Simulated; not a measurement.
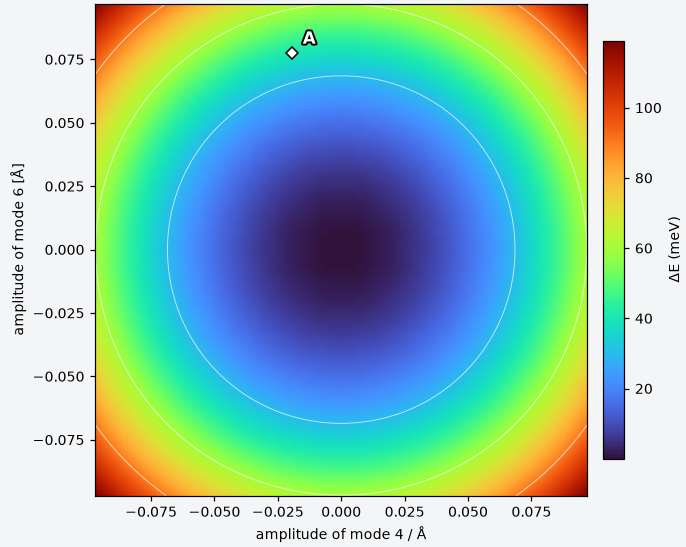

HfN (Fm-3m, No. 225; 2 atoms in the cell). The energy is mapped over two normal modes frozen in (zone-centre modes of the 2-atom cell of this scan). The first coordinate is: amplitude of mode 4 (479 cm⁻¹), largest displacement; the second: amplitude of mode 6 (479 cm⁻¹), largest displacement. Nothing is relaxed (the cell and all other modes fixed). The grid has 11 × 11 points; 21 points were computed and 100 follow by symmetry. Points are written as (first, second). All energies are given in meV per cell relative to the lowest grid point. Level of theory: DFT PBE, scalar-relativistic, plane waves, PAW. Settings: cutoff 520 eV, k-mesh 16×16×16, gaussian smearing 0.15 eV, no spin polarisation.

In the figure: a smooth colour map with a few white contour lines, the point A. Between grid points the surface is interpolated.

Which way does the force act at A, and how strong is it?

Answer. A, at (−0.019 Å, 0.078 Å), is not a stationary point. The computed force is 240 meV for each Å towards larger values of the first coordinate and 990 meV for each Å towards smaller values of the second coordinate.

PAW datasets: the set soft_1.

The run behind this (2 atoms in its input) took 10 min of wall time on one thread of Intel Xeon Platinum 8488C (Sapphire Rapids). Launch command: `dft run input.yaml --threads 1 --pin off --max-ram 2048MiB --backend cpu --events-out ev --progress --plain --runs-dir out`. The host was shared, so the time is rough. The program was a development build.
